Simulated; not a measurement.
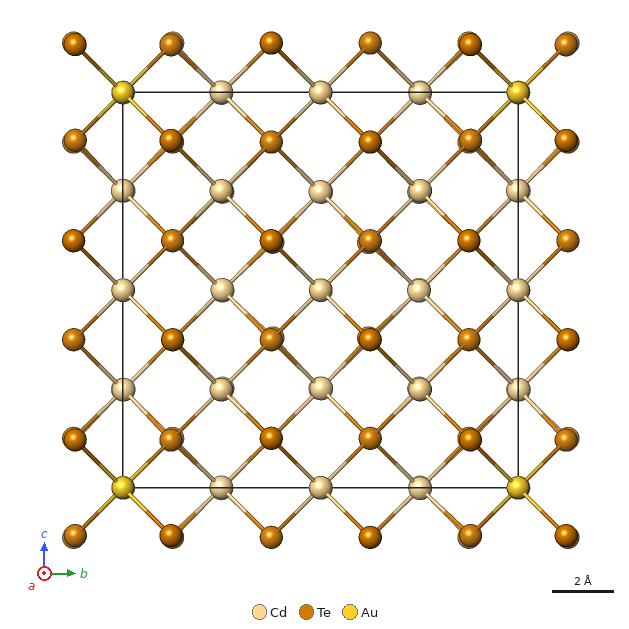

An orthographic ball-and-stick view of the structure, along the a axis. The frame is the drawn cell (a repeat of the simulation cell); atoms at its boundary are shown with their periodic copies. Some atoms of the next cells are drawn as well.

Unit-cell dimensions: a = 12.982 Å, b = 12.982 Å, c = 12.982 Å, α = 90.00°, β = 90.00°, γ = 90.00°.

Bond cut-offs: Au–Te up to 3.43 Å, Cd–Te up to 3.55 Å (cut-off distances).

The composition is Cd15Te16Au.

What is the coordination of Cd?

Answer. Each Cd has four Te in a tetrahedral arrangement at about 2.8 Å.

Describe the coordination of Au.

Answer. Four Te in a tetrahedral arrangement at about 2.7 Å.

How far does the bonding extend?

Answer. The bonds build a three-dimensional framework.

The structure comes from a structure listed in the Materials Project, repeated into a supercell with a point defect put in. The atoms were relaxed in a fixed cell with DFT PBEsol, scalar-relativistic, plane waves, PAW.

Time and hardware: the PBEsol relaxation behind this (32 atoms in its input) took 7.9 min (wall time) on 4 threads of AMD EPYC 9R45 (Zen 5), with a peak memory of 7 GiB. The host was shared, and the program was a development build.
